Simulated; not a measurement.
**Te2Pt (P-3m1): equation of state with a fit, by script**

Where is the equilibrium volume of Te2Pt (P-3m1), and how stiff is it? Aim: an equation of state with a fit, for Te2Pt (P-3m1), run from a script.

The COD entry's cell or inner coordinates are ideal or old and differ from later refinements, so a difference from it is no clean test against experiment.

Program: an electronic-structure code, driven from Python. Level of theory: DFT r2SCAN, plane waves, PAW. These are calculated values, not measurements.

## Step 1: Starting point

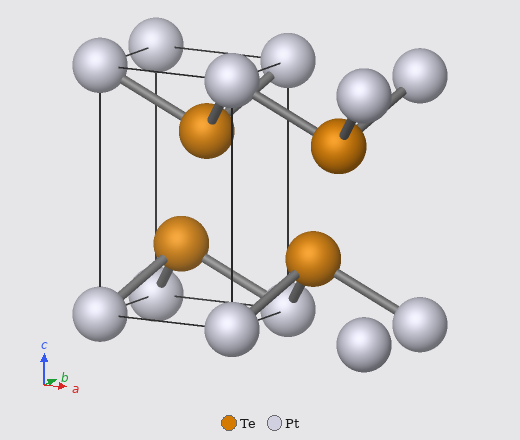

The structure that the script starts from, seen slightly off an axis (tellurium orange, platinum light grey). 2×1×1 cells are drawn. Atoms on cell faces are repeated.

The script holds or builds the structure itself.

## Step 2: Script

te2pt_eos.py reads:

```python
'''Energy against volume for Te2Pt, with a fit.'''

import warnings

import dft as az
import numpy as np

VECTORS = np.array([
    [4.01, 0.0, 0.0],
    [-2.005, 3.472762, 0.0],
    [0.0, 0.0, 5.201],
])
SITES = [
    ('Te', (1 / 3, 2 / 3, 0.25)),
    ('Te', (2 / 3, 1 / 3, 0.75)),
    ('Pt', (0.0, 0.0, 0.0)),
]


def make_crystal(cell):
    crystal = az.Crystal(lattice=az.Lattice.of(cell))
    for symbol, position in SITES:
        crystal = crystal.atom(symbol, position)
    return crystal


def main() -> None:
    warnings.simplefilter('ignore', az.DeckWarning)

    # uniform scaling of the cell
    volumes, energies, pressures = [], [], []
    for scale in np.linspace(0.92, 1.08, 7):
        cell = VECTORS * scale ** (1 / 3)
        calc = (
            make_crystal(cell).calculation()
            .functional(az.Functional.R2SCAN)
            .occupations('Fermi-Dirac', width=0.15)
            .basis(600)
            .kpoints(10, 10, 7)
            .stress()
        )
        data = calc.run().report
        volumes.append(abs(np.linalg.det(cell)) / len(SITES))
        energies.append(data['free_energy_ev'] / len(SITES))
        pressures.append(np.trace(data['stress_gpa']) / 3)
        print(f'V = {volumes[-1]:8.4f} A^3/atom  F = {energies[-1]:.5f} eV/atom  P = {pressures[-1]:8.3f} GPa')

    # third-order Birch-Murnaghan: a cubic in V^(-2/3)
    x = np.array(volumes) ** (-2 / 3)
    poly = np.polynomial.Polynomial.fit(x, energies, 3).convert()
    roots = poly.deriv().roots()
    x0 = min((r.real for r in roots if abs(r.imag) < 1e-9 and poly.deriv(2)(r.real) > 0), key=lambda r: abs(r - x.mean()))
    v0 = x0 ** -1.5
    b0 = 4 / 9 * poly.deriv(2)(x0) * v0 ** (-7 / 3) * 160.21766
    b1 = 4 + 2 / 3 * x0 * poly.deriv(3)(x0) / poly.deriv(2)(x0)
    print(f'V0 = {v0:.4f} A^3/atom, B0 = {b0:.1f} GPa, dB/dP = {b1:.2f}')


if __name__ == '__main__':
    main()
```

## Step 3: What the engine is handed

The engine receives this input (first run):

```yaml
crystal:
  lattice:
    - [3.9000811931376123, 0.0, 0.0]
    - [-1.9500405965688061, 3.377569517317447, 0.0]
    - [0.0, 0.0, 5.05843448516427]
  atoms:
    - { symbol: Te, position: [0.3333333333333333, 0.6666666666666666, 0.25] }
    - { symbol: Te, position: [0.6666666666666666, 0.3333333333333333, 0.75] }
    - { symbol: Pt, position: [0.0, 0.0, 0.0] }
basis:
  ecutwfc: 600.0
kpoints:
  mp_grid:
    grid: [10, 10, 7]
hamiltonian:
  xc: r2scan
scf:
  occupations:
    method: fermi_dirac
    width: 0.15
output:
  stress: true
```

## Step 4: Running it

On the command line:

```
$ python te2pt_eos.py
```

Output:

```text
V =  22.2112 A^3/atom  F = -8842.39240 eV/atom  P =   20.439 GPa
V =  22.8550 A^3/atom  F = -8842.46389 eV/atom  P =   15.273 GPa
V =  23.4988 A^3/atom  F = -8842.51611 eV/atom  P =   10.830 GPa
V =  24.1427 A^3/atom  F = -8842.55176 eV/atom  P =    7.009 GPa
V =  24.7865 A^3/atom  F = -8842.57315 eV/atom  P =    3.720 GPa
V =  25.4303 A^3/atom  F = -8842.58226 eV/atom  P =    0.889 GPa
V =  26.0741 A^3/atom  F = -8842.58082 eV/atom  P =   -1.546 GPa
V0 = 25.6539 A^3/atom, B0 = 99.4 GPa, dB/dP = 4.92
```

Run time: 3.6 min. Hardware: 1 thread of Arm Neoverse V1, shared host; peak memory 0.83 GiB.

## Step 5: What changed from run to run

The engine's inputs for some of the other runs:

Run 3, against run 1:

```diff
@@ -3,3 +3,3 @@
-    - [3.9000811931376123, 0.0, 0.0]
-    - [-1.9500405965688061, 3.377569517317447, 0.0]
-    - [0.0, 0.0, 5.05843448516427]
+    - [3.974033937016876, 0.0, 0.0]
+    - [-1.987016968508438, 3.4416144746091275, 0.0]
+    - [0.0, 0.0, 5.154351747238098]
```

Run 4, against run 1:

```diff
@@ -3,3 +3,3 @@
-    - [3.9000811931376123, 0.0, 0.0]
-    - [-1.9500405965688061, 3.377569517317447, 0.0]
-    - [0.0, 0.0, 5.05843448516427]
+    - [4.01, 0.0, 0.0]
+    - [-2.005, 3.472762, 0.0]
+    - [0.0, 0.0, 5.201]
```

Run 5, against run 1:

```diff
@@ -3,3 +3,3 @@
-    - [3.9000811931376123, 0.0, 0.0]
-    - [-1.9500405965688061, 3.377569517317447, 0.0]
-    - [0.0, 0.0, 5.05843448516427]
+    - [4.04533221700817, 0.0, 0.0]
+    - [-2.022666108504085, 3.503360598653797, 0.0]
+    - [0.0, 0.0, 5.2468261497903965]
```

## Step 6: Run by run

The 7 runs, in the order started:

```tsv
run	volume (Å³/atom)	energy from run 6 (meV/atom)	pressure (GPa)	SCF cycles	CPU time (s)
1	22.211	189.86	20.44	8	31
2	22.855	118.37	15.27	6	29
3	23.499	66.15	10.83	6	29
4	24.143	30.50	7.01	6	30
5	24.786	9.12	3.72	6	31
6	25.430	0.00	0.89	6	31
7	26.074	1.44	-1.55	6	31
```

Energies are free energies F = E - TS of the smeared occupations. 

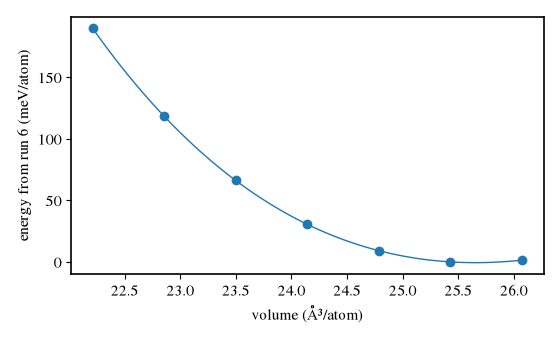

Energy against volume; the line is a third-order Birch-Murnaghan fit.

## Step 7: Summary of results

| quantity | value |
| --- | --- |
| runs compared | 7 |
| range of energy | 189.86 meV/atom |
| lowest point, volume (Å³/atom) | 25.430 |
| equilibrium volume (fit) | 25.65 Å³/atom |
| bulk modulus (fit) | 99 GPa |

In words: A third-order Birch-Murnaghan fit through the 7 points has its minimum at 25.65 Å³ an atom, 6.3 % above the typed cell, with a bulk modulus of 99 GPa and dB/dP = 4.9. From that minimum the energy rises by 190.5 meV an atom on the compressed side and 2.1 meV on the expanded side. The window is off centre, so dB/dP is rough. The run is spin-unpolarised. Shape and fractional positions are held along the curve, so the bulk modulus is an upper value where they are free to relax, by a factor of two or more in layered or hydrogen-bonded cells. A Fermi-Dirac width this large means warm electrons, whose thermal share enters the free energy. Of the deposited cell: the entry's cell lengths or inner coordinates differ somewhat from later room-temperature determinations. Pressure is positive in compression. Spin-orbit coupling, which matters for elements this heavy, is left out. At these settings the cell as given stands under about 7 GPa, so it isn't at this functional's equilibrium volume.
